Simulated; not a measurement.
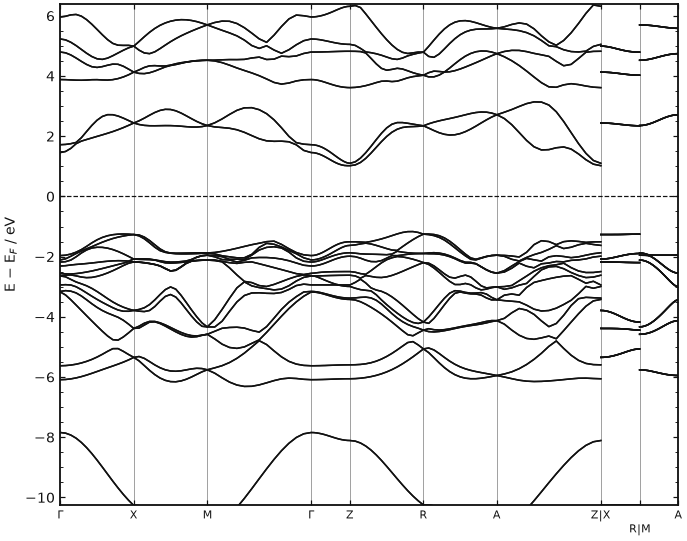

Band structure. Energies are counted from the Fermi level.

> Which of these calculations gave it?
A. rutile-type HfO₂, space group P4_2/mnm (No. 136), 6 atoms in the cell (a = 4.814 Å, c = 3.205 Å (tetragonal axes)); PBE
B. NbAs₂, space group C2/m (No. 12), 6 atoms in the primitive cell (a = 4.98 Å, b = 4.98 Å, c = 7.80 Å, α = 117.50°, β = 117.50°, γ = 39.85°); r2SCAN
C. BiOCl, space group P4/nmm (No. 129), 6 atoms in the cell (a = 3.886 Å, c = 7.349 Å (tetragonal axes)); LDA+SOC

C. The bands leave a gap. The gap along this path is 2.19 eV and indirect, from the valence-band top between Z and R to the conduction-band bottom at Z; the smallest direct gap is 2.53 eV, at Z. At R the top valence band lies only 0.09 eV lower. The top valence band spans 0.9 eV and the lowest conduction band 1.7 eV. The direct gaps are 3.71 eV at X, 3.60 eV at R and 3.42 eV at Γ. A primitive tetragonal lattice: the path Γ–X–M–Γ–Z–R–A–Z|X–R|M–A runs through the special points of its Brillouin zone.

Computed with an electronic-structure code: LDA, built-in PAW, spin-orbit coupling, no magnetisation, 5×5×3 k mesh, 420 eV cutoff, Fermi-Dirac smearing of 0.05 eV.

The PAW data sets were made with another functional. LDA, GGA and most meta-GGA functionals understate gaps.

Wall-clock times with 6 atoms in the input: PBE band structure, 21 s on 2 threads of Arm Neoverse N1; r2SCAN band structure, 43 s on 2 threads of Arm Neoverse V2; LDA band structure with spin-orbit coupling, 68 s on 2 threads of Intel Xeon 6975P-C (Granite Rapids). Each time covers all that its run computed. The hosts were shared, so the times are rough. The program was a development build.
